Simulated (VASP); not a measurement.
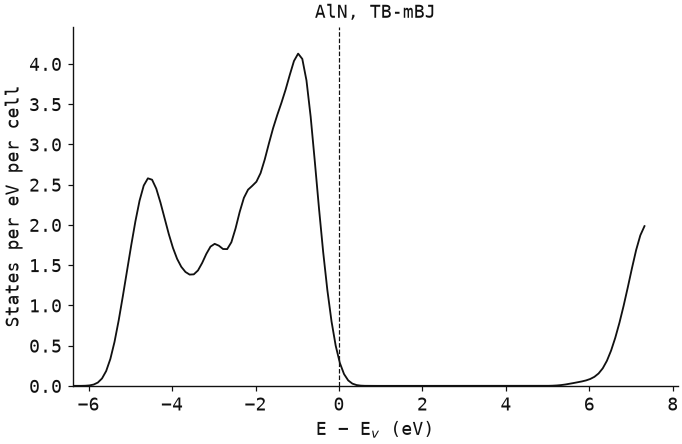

Density of states. Energies are counted from the top of the valence band. The DOS curve is built from the levels of the k mesh with Gaussians 0.55 eV wide, which also blur the band edges; ripples of that width can come from the mesh.

Calculation on wurtzite AlN, space group P6_3mc, 4 atoms in the cell; a = 3.113 Å, c = 4.982 Å (hexagonal axes).

Computed with VASP: TB-mBJ, VASP PAW PBE potentials, release 64 (Al, N), no spin polarisation, no spin-orbit coupling, 12×12×6 k mesh, 520 eV cutoff, Gaussian smearing of 0.03 eV.

Question: Is there a gap at the Fermi level, and how wide?

Answer: There is a gap; over the k points computed it is 5.35 eV (direct to within 0.02 eV).

Question: Where is the tallest peak of the filled states in the window?

Answer: Within the window shown, the tallest peak of the filled states lies 1.0 eV under the valence-band top, at about 4.1 states per eV and cell.

The PAW data sets were made with another functional. This is a model potential built to give gaps, with no total energy.

The TB-mBJ band structure behind this (4 atoms in its input) needed 2.8 min on 2 MPI ranks of AMD EPYC 7R13 (Zen 3). Command: `mpirun -np 2 vasp_std > vasp.out`. The host was shared with other jobs, which can slow a run.
